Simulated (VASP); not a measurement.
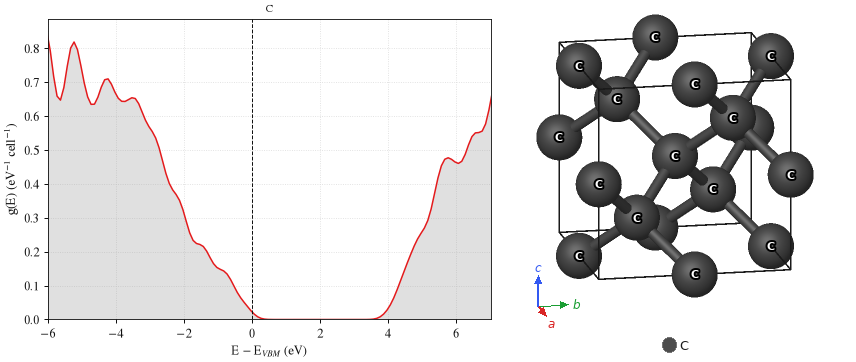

Density of states, beside the structure. Energies are counted from the top of the valence band. The DOS curve is built from the levels of the k mesh with Gaussians 0.55 eV wide, which also blur the band edges; ripples of that width can come from the mesh.

Calculation on diamond-type C, space group Fd-3m, 2 atoms in the primitive cell; cubic a = 3.555 Å.

Method: PBEsol, VASP PAW PBE potentials, release 64 (C), no spin polarisation, no spin-orbit coupling, 14×14×14 k mesh, 520 eV cutoff, Gaussian smearing of 0.03 eV (VASP 6.6.1).

> Metal or insulator, going by the density of states?

There is a gap; over the k points computed it is 4.03 eV (indirect; the smallest direct gap on the k mesh is 5.57 eV).

The PAW data sets were made with another functional. LDA, GGA and most meta-GGA functionals understate gaps. Diamond is metastable; the stable form of carbon is graphite. The cell was relaxed beforehand with PBEsol.

The PBEsol band structure behind this (2 atoms in its input) took 11 s of wall time on one MPI rank of AMD EPYC 9R45 (Zen 5). Command: `mpirun -np 1 vasp_std > vasp.out`. The host was shared with other jobs, which can slow a run.
